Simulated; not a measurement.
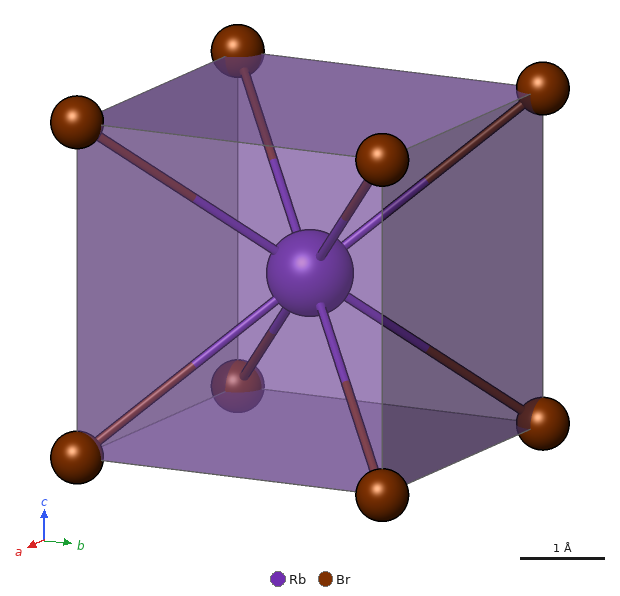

Coordination of Rb in RbBr (Pm-3m). Continuous shape measures are computed against ideal polyhedra (0 is ideal; above about 3 the distortion is strong). The structure is a calculation's input; it may be strained or unrelaxed.

What geometry does the central atom have?

RbBr8: an essentially ideal cube (coordination number 8, S = 0.00; next best hexagonal bipyramid, S = 8.4).

Does the central atom sit at the centroid of its ligands?

Yes, to within 0.01 Å; the site symmetry is m-3m.

How long are the bonds?

8 × Rb–Br 3.57 Å. The next neighbour, not counted, lies at 4.13 Å.

Timing: the PBE single point behind this (16 atoms in its input) took 1.2 s of wall time on 4 threads (processor not recorded). The program was a development build.
